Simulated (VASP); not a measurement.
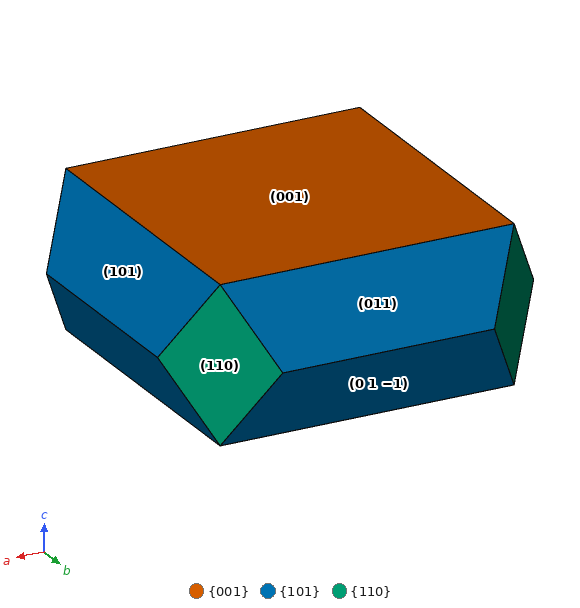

BiClO, space group P4/nmm (No. 129), a = 3.886 Å, b = 3.886 Å, c = 7.349 Å, α = 90.00°, β = 90.00°, γ = 90.00°. The shape was computed with the Donnay–Harker form of the Bravais–Friedel law: planes with larger spacing d grow more slowly and so show as larger faces; centring, glide planes and screw axes halve or divide d. Source: an entry of the Crystallography Open Database, as set up for an electronic-structure calculation. Forms under 0.4 % of the area are left out.

Describe the habit.

Answer. It is plate-like. Widths along a, b and c stand as 1.00 : 1.00 : 0.41.

How many faces does the whole crystal have, by form?

Answer. 14 faces: 8 of {101}, 2 of {001} and 4 of {110}.

List the forms with their spacings and shares.

Answer.
| form | faces | d (Å) | share of area (%) |
| --- | --- | --- | --- |
| {101} | 8 | 3.435 | 46.0 |
| {001} | 2 | 7.349 | 44.7 |
| {110} | 4 | 2.747 | 9.3 |

Cost: the PBEsol single point behind this (6 atoms in its input) needed 61 s on 2 MPI ranks of Intel Xeon Platinum 8488C (Sapphire Rapids). Launch command: `mpirun -np 2 vasp_std > vasp.out`. The host was shared, so the time is rough.
